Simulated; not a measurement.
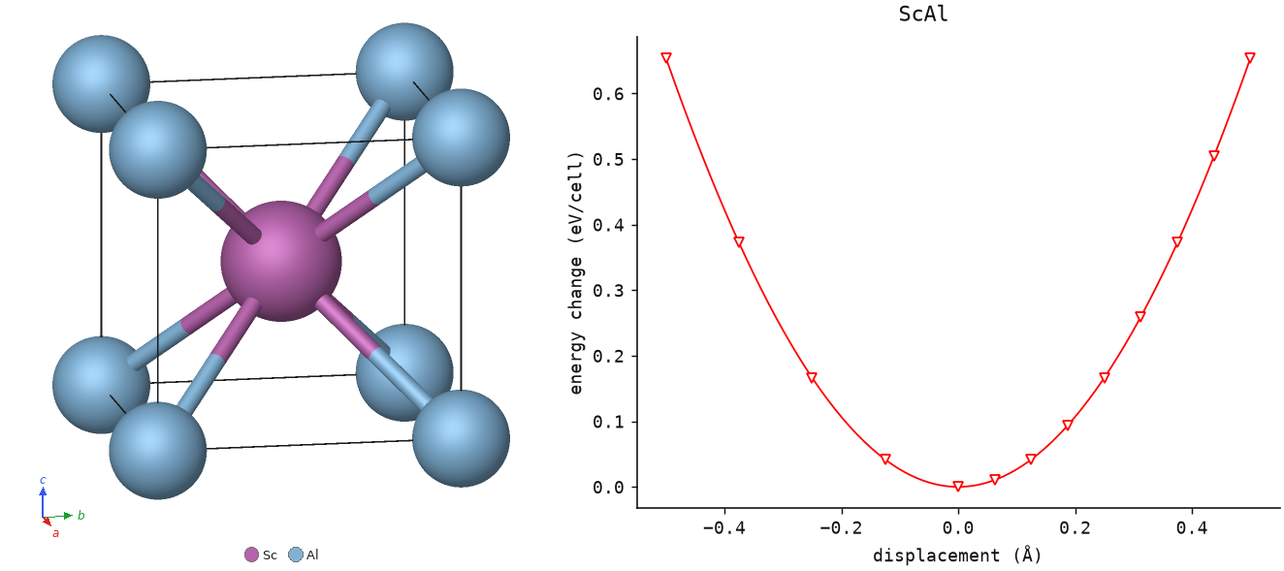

The picture above shows the energy change against displacement for ScAl, space group Pm-3m (No. 221). The cell is drawn beside the plot.

Structure:
```yaml
crystal:
  lattice:
    - [3.37035, 0.00000, 0.00000]
    - [0.00000, 3.37035, 0.00000]
    - [0.00000, 0.00000, 3.37035]
  atoms:
    - { symbol: Sc, position: [0.50000, 0.50000, 0.50000] }
    - { symbol: Al, position: [0.00000, 0.00000, 0.00000] }
```

How it was computed, with an electronic-structure code: all atoms of one element of a crystal moved along a line, all else fixed, by plane-wave density functional theory with PAW datasets, free energies less that of the undisturbed cell, pressure positive in compression; scalar-relativistic. Level: r2SCAN, no spin polarisation.

- wave cutoff: 500 eV
- k mesh: 14×14×14
- occupations: Gaussian
- smearing width: 0.15 eV
- k shift: (0, 0, 0) (mesh steps)
- start: as given
- moved element: Sc
- direction: (0, 0, 1) (Cartesian unit vector)

The points at displacement −0.375, −0.125, 0.25 and 0.5 follow from computed ones by symmetry.

From this curve and the settings, what does the calculation give for the force along the direction (sum over moved atoms) and pressure at the same points?

The force along the direction (sum over moved atoms) falls from 2.54 eV/Å at displacement −0.5000 Å to −2.54 eV/Å at 0.5000 Å, and changes sign near 0.00 Å. The pressure goes from 6.512 GPa at displacement −0.5000 Å to 6.512 GPa at 0.5000 Å, not monotonically, with a low of −0.024 GPa at 0.0000 Å.

```tsv
displacement (Å)	force along the direction (sum over moved atoms) (eV/Å)	pressure (GPa)
-0.5000	2.54	6.512
-0.3750	1.96	3.758
-0.2500	1.33	1.688
-0.1250	0.67	0.409
0.0000	0.00	-0.024
0.0625	-0.33	0.084
0.1250	-0.67	0.409
0.1875	-1.00	0.945
0.2500	-1.33	1.688
0.3125	-1.65	2.630
0.3750	-1.96	3.758
0.4375	-2.26	5.058
0.5000	-2.54	6.512
```

Caveats: reference crystal is not relaxed.

Cost: 9 of the runs behind this (r2SCAN single point; inputs of 2 atoms) needed 25 to 71 s of wall time each (median 53 s), on one thread of Intel Xeon at 2.5 GHz (Skylake/Cascade Lake). Launch command: `dft run input.yaml --threads 1 --pin off --max-ram 2560MiB --backend cpu --events-out ev --progress --plain --runs-dir out`. The hosts were shared with other jobs. The program was a development build.
